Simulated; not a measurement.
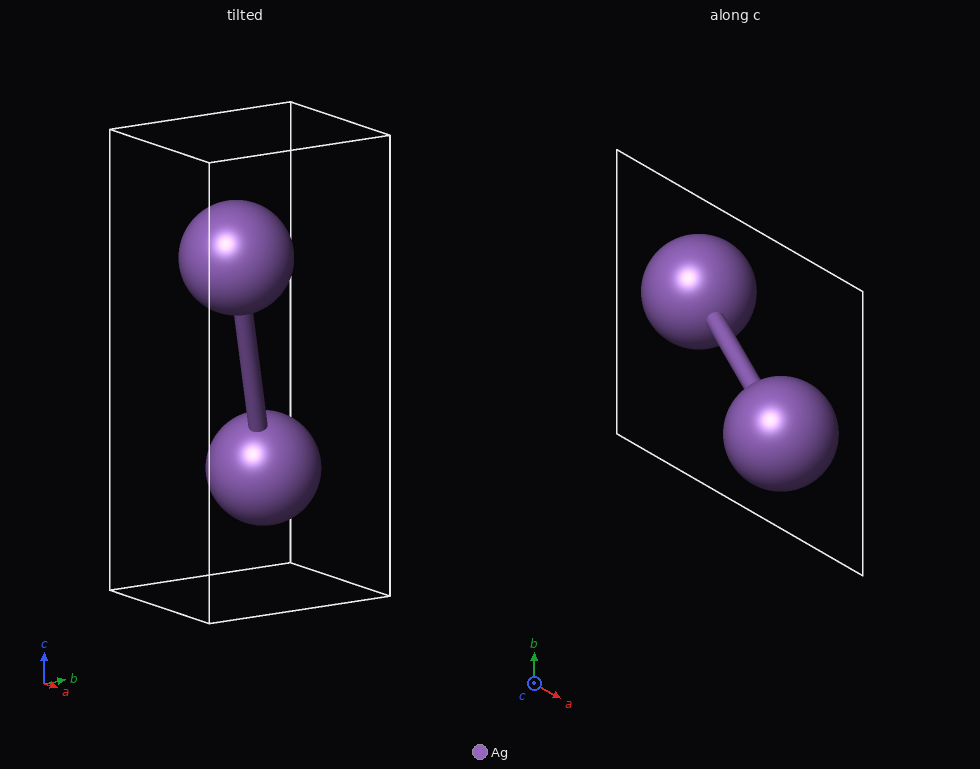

Ag, hexagonal close-packed (Mg type), space group P6₃/mmc (No. 194), a = 2.930 Å, b = 2.930 Å, c = 4.790 Å, α = 90.00°, β = 90.00°, γ = 120.00°. Ball-and-stick representation of a periodic structure, projected slightly off an axis and along the c axis. The lines enclose the conventional unit cell; boundary atoms appear with their images. This one geometry was run with four functionals. The cell is a structure as deposited in the Crystallography Open Database. This isn't the form of Ag at room conditions, which is fcc.

Alike in all runs: unnamed code; potentials built-in PAW; cutoff 420 eV; k mesh 6 × 6 × 3 on the run's cell of 2 atoms; occupations fermi-dirac, width 0.05 eV; no spin polarisation; no spin-orbit coupling. All runs are metallic.

| level | pressure (GPa) |
| --- | --- |
| PBEsol | -5.1 |
| HSE06 | 1.1 |
| PBE0 | ? |
| LDA | -9.5 |

What does PBE0 give?

Pressure 1.1 GPa. That is level with HSE06 in pressure.

Order the levels by the equilibrium volume that these pressures point to, smallest first.

LDA (-9.5 GPa), PBEsol (-5.1 GPa), PBE0 and HSE06 (1.1 GPa). A higher pressure at one volume points to a larger equilibrium volume, as long as the bulk moduli are alike; rows a few tenths of a GPa apart can't be told apart.

Notes on single rows: PBEsol, HSE06, PBE0 and LDA: the k mesh is coarse (spacing up to 0.44 Å⁻¹), so the values aren't converged; HSE06 and PBE0: the k mesh is coarse (spacing up to 0.44 Å⁻¹), so the values aren't converged, least of all with exact exchange.

Caveat: rows whose functional differs from that of their potentials carry a shift in pressure and volume, which can reorder them.

Time and hardware: 4 timed runs behind this (inputs of 2 atoms) took 0.93 to 9.5 s of wall time each, on 2 threads of Arm Neoverse V2. Launch command: `dft run input.yaml --threads 2 --pin off --max-ram 5632MiB --backend cpu --events-out ev --progress --plain --runs-dir out`. The hosts were shared, and the program was a development build.
